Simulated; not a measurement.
# EuS (Fm-3m): single point with PBE

Aim: the single point of EuS with PBE.

Program: an electronic-structure code. These are calculated values, not measurements. Logs are shortened: lines on timing, memory, paths and dates and some standing lists are left out, and cuts for length are marked.

**Measured values to compare with.**

From “Crystal-field mediated electronic transitions of EuS up to 35 GPa”, 2022, pmc:8786971, for a powder of EuS at 300 K: band gap 1.72 eV (optical).

The runs below are set against these values where they give the same quantity.

### Step 1. Starting point

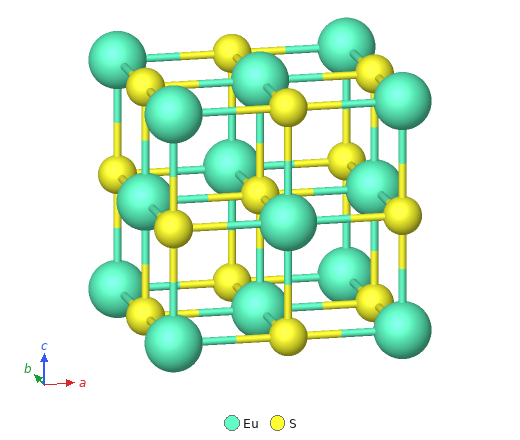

The structure, seen slightly off an axis (europium green, sulfur yellow).

### Step 2. Single point, PBE, collinear spin, ferromagnetic start

The input, input.yaml:

```yaml
crystal:
  lattice:
    - [0.0, 2.9785, 2.9785]
    - [2.9785, 0.0, 2.9785]
    - [2.9785, 2.9785, 0.0]
  atoms:
    - { symbol: Eu, position: [0.0, 0.0, 0.0], spin: 7.0 }
    - { symbol: S, position: [0.5, 0.5, 0.5] }
hamiltonian:
  xc: pbe
  pseudopotentials: { kind: paw }
magnetization:
  spin_polarized: true
kpoints:
  mp_grid: { grid: [14, 14, 14] }
scf:
  occupations: { method: fermi_dirac, width: 0.05 }
output:
  forces: true
  stress: true
  eigenvalues: true
```

Potentials or basis: built-in PAW.

Run with:

```bash
$ dft run input.yaml --threads 2 --pin off --max-ram 5120MiB --backend cpu --events-out ev --progress --plain --runs-dir out
```

The program printed:

```text
Warning: RAYON_NUM_THREADS=2 ignored (pool sized by the plan → 2); use --threads N
Engine: dft, aarch64-unknown-linux-gnu
Pseudopotentials: kind: paw
Pseudopotential: Eu, paw, valence charge 17, recommended cutoff 420 eV (normal), Eu.paw
Pseudopotential: S, paw, valence charge 6, recommended cutoff 420 eV (normal), S.paw
Functional definition: PBE
  parameter kappa = 0.804
  parameter beta = 0.06672455060314922
  exchange = pbe_x(kappa = kappa, mu = beta*pi^2/3)
  correlation = pbe_c(beta = beta)
Crystal: 2 atoms, lattice volume = 52.847 Å³
Basis set: ecut = 420 eV, 1037 PW (Γ), exchange–correlation on 60×60×60 points (8 copies of the dense FFT grid, shifted against one another)
Bands: 19, of which v1, the nominal top of the filled ones, is band 12 counted from 1 (11 counted from 0)
Symmetry: 48 space group operations
Space group: Fm-3m (ITA 225), of the structure as read, at distance tolerance 3.8e-5 Å
Magnetic group: BNS 225.116 (UNI 1618), of the structure as read, at distance tolerance 3.8e-5 Å
k-points: 104 of 2744
Non-local potential: Eu, projectors of the file, l = 0: 3, l = 1: 2, l = 2: 2, l = 3: 3
Non-local potential: S, projectors of the file, l = 0: 2, l = 1: 2, l = 2: 2
PAW form: soft (Blöchl's): semilocal exchange-correlation on the pseudo side does not see the compensation charge
PAW one-centre angular grid: Eu, 590 points (default); XC on 64 Gauss nodes
PAW one-centre angular grid: S, 110 points (default); XC on 64 Gauss nodes
Initial density: superposition of atomic densities (chi_scale 0.1, normalization cell)
Starting moments: Σ|m| = 7 μB on 1 of 2 sites
Initial wavefunctions: pseudopotential atomic-orbital guess
Functional: x = pbe(κ = 0.804, μ = 0.2195149727645171), c = pbe(β = 0.06672455060314922)
SCF iter   1: F=—  HF=-9672.049754 eV  |F-HF|=—  |Δ(HF+E_count)|=         —  Δρ=3.96e-2 (↑3.96e-2 ↓2.34e-2)  dr2=9.83e-1  dr2_m=3.57e-1  M=6.811 μB ∫|m|=6.906 μB  β_m=0.30  ethr=3.10e-3  ⟨swp⟩=5.9  Hψ=18954  notcnv=0
Mixer restart at iter 1: flushing history
preconditioner: auto → Kerker (q_TF=auto, 2.375 Å⁻¹)  [metal: Δε(μ)=0.004 eV  Ē_g=12.008 eV  σ=0.050 eV  W_gap=0.02  n_scr=14 (ndim 8)  ℏωp=23.4 eV  f_vac=0.000  D(μ)=3.95/eV (n_scr^D=58)]
spin=Collinear: Kerker preconditioning applied to the charge; magnetization (m = ρ↑ − ρ↓) channel mixes plain (no charge-response kernel on spin).
SCF iter   2: F=—  HF=-9672.234632 eV  |F-HF|=—  |Δ(HF+E_count)|=   1.85e-1  Δρ=2.65e-2 (↑2.65e-2 ↓1.67e-2)  dr2=4.98e-1  dr2_m=1.63e-1  M=6.818 μB ∫|m|=6.917 μB  β_m=0.54  ethr=3.10e-3  ⟨swp⟩=2.4  Hψ=7437  notcnv=0  defer=234
SCF iter   3: F=—  HF=-9672.627010 eV  |F-HF|=—  |Δ(HF+E_count)|=   3.92e-1  Δρ=1.52e-2 (↑1.52e-2 ↓4.64e-3)  dr2=1.30e-1  dr2_m=3.19e-2  M=6.891 μB ∫|m|=7.007 μB  β_m=0.64  ethr=2.17e-3  ⟨swp⟩=2.9  Hψ=7487  notcnv=0  defer=243
SCF iter   4: F=—  HF=-9672.824704 eV  |F-HF|=—  |Δ(HF+E_count)|=         —  Δρ=6.54e-3 (↑6.54e-3 ↓2.64e-3)  dr2=4.95e-2  dr2_m=3.23e-3  M=6.939 μB ∫|m|=7.065 μB  β_m=0.64  ethr=5.64e-4  ⟨swp⟩=2.9  Hψ=9315  notcnv=0  defer=245
Mixer restart at iter 4: flushing history
SCF iter   5: F=—  HF=-9672.868071 eV  |F-HF|=—  |Δ(HF+E_count)|=   4.34e-2  Δρ=4.39e-3 (↑4.39e-3 ↓1.82e-3)  dr2=2.70e-2  dr2_m=1.29e-3  M=6.956 μB ∫|m|=7.083 μB  β_m=0.64  ethr=2.15e-4  ⟨swp⟩=3.0  Hψ=6880  notcnv=0  defer=244
SCF iter   6: F=—  HF=-9672.894970 eV  |F-HF|=—  |Δ(HF+E_count)|=   2.69e-2  Δρ=1.15e-3 (↑1.15e-3 ↓8.35e-4)  dr2=3.53e-3  dr2_m=5.27e-5  M=6.981 μB ∫|m|=7.111 μB  β_m=0.91  ethr=1.17e-4  ⟨swp⟩=3.3  Hψ=9471  notcnv=0  defer=251
SCF iter   7: F=—  HF=-9672.895883 eV  |F-HF|=—  |Δ(HF+E_count)|=   9.13e-4  Δρ=1.29e-3 (↑1.29e-3 ↓3.15e-4)  dr2=8.88e-4  dr2_m=1.66e-4  M=6.985 μB ∫|m|=7.115 μB  β_m=0.83  ethr=1.53e-5  ⟨swp⟩=2.5  Hψ=8046  notcnv=0  defer=255
SCF iter   8: F=—  HF=-9672.896169 eV  |F-HF|=—  |Δ(HF+E_count)|=   2.86e-4  Δρ=3.04e-4 (↑3.04e-4 ↓1.88e-4)  dr2=1.48e-4  dr2_m=8.24e-6  M=6.984 μB ∫|m|=7.115 μB  β_m=0.83  ethr=3.86e-6  ⟨swp⟩=2.2  Hψ=8169  notcnv=0  defer=252
SCF iter   9: F=—  HF=-9672.896225 eV  |F-HF|=—  |Δ(HF+E_count)|=   5.66e-5  Δρ=1.01e-4 (↑1.01e-4 ↓7.04e-5)  dr2=1.55e-5  dr2_m=8.85e-7  M=6.984 μB ∫|m|=7.115 μB  β_m=0.92  ethr=6.43e-7  ⟨swp⟩=2.6  Hψ=6258  notcnv=0  defer=252
SCF iter  10: F=—  HF=-9672.892950 eV  |F-HF|=—  |Δ(HF+E_count)|=   3.28e-3  Δρ=3.71e-5 (↑3.71e-5 ↓2.29e-5)  dr2=1.73e-6  dr2_m=9.52e-8  M=6.984 μB ∫|m|=7.115 μB  β_m=0.96  ethr=6.74e-8  ⟨swp⟩=2.4  Hψ=6365  notcnv=0  defer=252
SCF iter  11: F=—  HF=-9672.892952 eV  |F-HF|=—  |Δ(HF+E_count)|=   1.96e-6  Δρ=1.68e-5 (↑1.68e-5 ↓4.70e-6)  dr2=1.86e-7  dr2_m=3.46e-8  M=6.984 μB ∫|m|=7.115 μB  β_m=0.91  ethr=7.51e-9  ⟨swp⟩=2.0  Hψ=6252  notcnv=0  defer=252
SCF iter  12: F=—  HF=-9672.892952 eV  |F-HF|=—  |Δ(HF+E_count)|=   1.20e-7  Δρ=5.77e-6 (↑5.77e-6 ↓1.39e-6)  dr2=1.88e-8  dr2_m=3.89e-9  M=6.984 μB ∫|m|=7.115 μB  β_m=0.95  ethr=8.09e-10  ⟨swp⟩=2.0  Hψ=6055  notcnv=0  defer=252
SCF iter  13: F=-9672.892952 eV  HF=-9672.892952 eV  |F-HF|=9.09e-12  |Δ(HF+E_count)|=   1.53e-8  Δρ=2.57e-7 (↑2.57e-7 ↓2.09e-7)  dr2=1.78e-10  dr2_m=1.31e-12  M=6.984 μB ∫|m|=7.115 μB  ethr=8.19e-11  ⟨swp⟩=5.4  Hψ=15875  notcnv=0
SCF 1 converged in 13 iterations: F = -9672.892952 eV  dr2 = 1.78e-10
SCF converged after 13 iterations
Magnetization: 6.9840 μB (14.9920 up, 8.0080 down)
Absolute magnetization: 7.1153 μB (∫|ρ↑−ρ↓|, with the PAW one-centre terms)
Spin contamination: 0.0109 ħ² per cell (⟨S²⟩ above its minimum at these occupations)
Per-site moments (μB) at R_I (Å): [(6.759049458740725, 1.22863125), (-0.059174297315459146, 1.22863125)]
Free energy (F): -9672.892952 eV
Harris-Foulkes:  -9672.892952 eV  (|F-HF|=9.09e-12)
Internal energy: -9672.882557 eV  (E = F + TS)
E sigma→0 (E₀):  -9672.887755 eV
Entropy (-TS):   -0.010395 eV (-5.198 meV/atom)
Fermi energy:    10.339280 eV
--- Per-component energies (eV) ---
  E_band       = -7.797521
  E_kinetic    = 460.225197
  E_local      = -2149.578258  (includes V_loc(G=0)·N_el)
  E_nonlocal   = 499.253776
  E_hartree    = 850.168007
  E_xc         = -276.264603
  E_vxc        = -292.798545  (∫ρ·V_xc dr)
  E_paw        = -6987.041996  (= ΣΔE_a)
  E_vpaw       = -225.235937  (= ΣTr[D̂ρ^β])
  E_aug_tail   = 0.000002  (compensation charges beyond the density's cutoff)
  E_ewald      = -2069.644683
  E_smearing   = -0.010395  (= −TS)
  E_closure    = 0.000000  (closes the sum)
  Σ components = -9672.892952   (vs F -9672.892952, Δ=0.00e0)
--- Forces (eV/Å), atoms counted from 1 ---
  atom   1  Eu    -0.00000000     0.00000000    -0.00000000
  atom   2  S      0.00000000    -0.00000000    -0.00000000
  max |Σ_I F_I| component: 3.73e-30 eV/Å
--- Stress (GPa, compression-positive) ---
       -2.493041       0.000000      -0.000000
        0.000000      -2.493041      -0.000000
       -0.000000       0.000000      -2.493041
  P = ⅓ Tr σ = -2.4930 GPa (-24.930 kbar)
--- Band table (eV; the first three rows and the last of 208) ---
  k-point 0 ↑: bands = ["-31.1333", "-9.8353", "-9.8353", "-9.8353", "-3.1210", "7.5776", "7.5776", "7.5776", "9.8980", "10.0558", "10.0558", "10.0558", "10.3739", "10.3739", "10.3739", "11.1715", "11.4332", "11.4332", "11.4332"]
  k-point 1 ↑: bands = ["-31.1326", "-9.8528", "-9.8365", "-9.8365", "-3.0812", "7.3768", "7.5077", "7.5077", "9.8956", "10.0451", "10.0451", "10.0561", "10.2865", "10.3174", "10.3174", "11.3598", "11.5360", "11.5360", "11.5955"]
  k-point 2 ↑: bands = ["-31.1308", "-9.9012", "-9.8400", "-9.8400", "-2.9689", "6.8956", "7.3245", "7.3245", "9.8887", "10.0189", "10.0189", "10.0567", "10.1743", "10.2128", "10.2128", "11.5040", "11.8071", "11.8071", "12.2433"]
  k-point 103 ↓: bands = ["-28.0378", "-7.7589", "-7.7161", "-7.6985", "-2.5483", "6.4373", "6.7419", "6.8846", "12.0593", "13.0971", "14.4428", "14.5526", "14.5752", "14.5965", "14.7370", "14.9462", "14.9897", "15.0389", "15.4221"]
```

Run time: 10 s. Hardware: 2 threads of Arm Neoverse V1, shared host; peak memory 0.49 GiB.

What came out:

* Free energy: -9672.8930 eV
* Pressure: -2.5 GPa
* Band gap on the k mesh: none (metal or under the smearing width)
* Net moment: 6.98 μB per cell
* Absolute moment: 7.12 μB per cell
* Site moments: Eu +6.76; S -0.06 μB

Caveat: spin-orbit coupling is left out, which moves the levels of the heavy elements; a cell with one magnetic atom can't hold antiferromagnetic order, which such compounds often take; without U or exact exchange the open f shell lies at the Fermi level, which spoils levels, moments and volumes.

### Step 3. How close it comes

Step 2. A measured gap of EuS is 1.72 eV (optical; 300 K; powder; “Crystal-field mediated electronic transitions of EuS up to 35 GPa”, 2022, pmc:8786971); the calculated 0.00 eV misses it by -1.72 eV. Spin-orbit coupling on Eu is left out. The value is that of PBE on a finite k mesh, which can miss the band edges, without temperature or zero-point motion. Semilocal functionals fall short of measured gaps as a rule. The run's magnetic order (collinear spin, ferromagnetic start) needn't be the measured crystal's.
